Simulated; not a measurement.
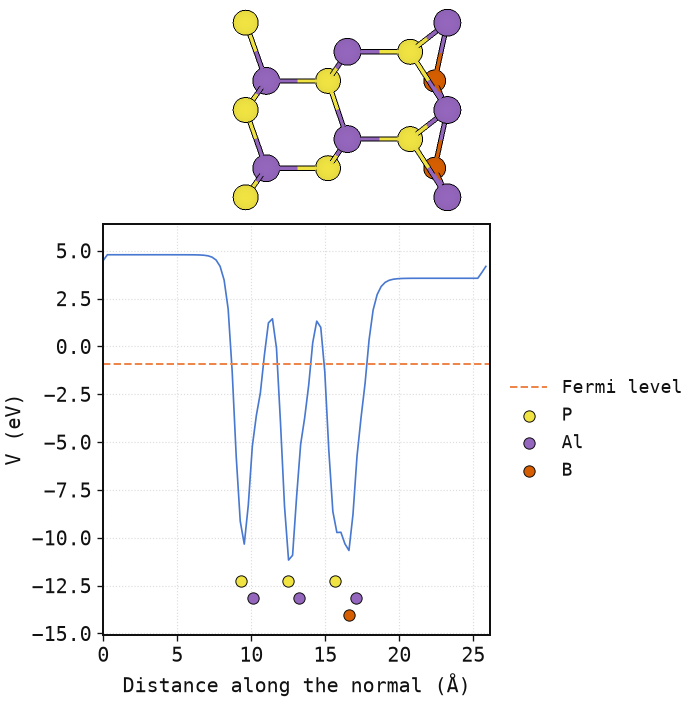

Plane-averaged electrostatic potential energy of an electron across the slab; circles at the bottom mark the heights of the atoms (positions after relaxation). The structure is drawn too.

Input of the run:

```
crystal:
  lattice:
    - [3.8738995429, 0.0, 0.0]
    - [-1.9369497715, 3.3548954159, 0.0]
    - [0.0, 0.0, 26.1168078962]
  atoms:
    - { symbol: P, position: [0.0, 0.0, 0.3254609076] }
    - { symbol: Al, position: [0.3333333333, 0.6666666667, 0.3557385906] }
    - { symbol: P, position: [0.3333333333, 0.6666666667, 0.4465716399] }
    - { symbol: Al, position: [0.6666666667, 0.3333333333, 0.4726453828] }
    - { symbol: P, position: [0.6666666667, 0.3333333333, 0.5686498439] }
    - { symbol: Al, position: [0.0, 0.0, 0.590793355] }
    - { symbol: B, position: [0.3333333333, 0.6666666667, 0.5540354173], spin: 1.0 }
basis:
  ecutwfc: 500
kpoints:
  mp_grid: { grid: [9, 9, 1] }
hamiltonian:
  xc: r2scan
scf:
  occupations: { method: gaussian, width: 0.05 }
output:
  forces: true
  eigenvalues: true
  populations: true
magnetization:
  spin_polarized: true
relax:
  adjacent_minimum: "off"
  f_tol: 0.03
  max_steps: 70
  constraints: [{ sites: [0, 1, 2] }]
efield:
  axis: 3
  dipole_correction: true
  ramp_width: 0.04
```

Command:
```bash
dft run input.yaml --threads 2 --pin off --max-ram 5120MiB --backend cpu --events-out ev --progress --plain --runs-dir out
```

**What is the work function?**

The work function is 4.47 eV at the right face and 5.70 eV at the left.

**How thick are slab and vacuum?**

The outermost atoms are 7.8 Å apart, which leaves 18.4 Å of vacuum in a cell 26.1 Å high.

The run may have settled in a state above the lowest, so this need not be the ground state.

Cost: the r2SCAN relaxation behind this (7 atoms in its input) took 8.2 min of wall time on 2 threads of AMD EPYC 7R43 (Zen 3), with a peak memory of 1.4 GiB. The host was shared, so the time is rough. The program was a development build.
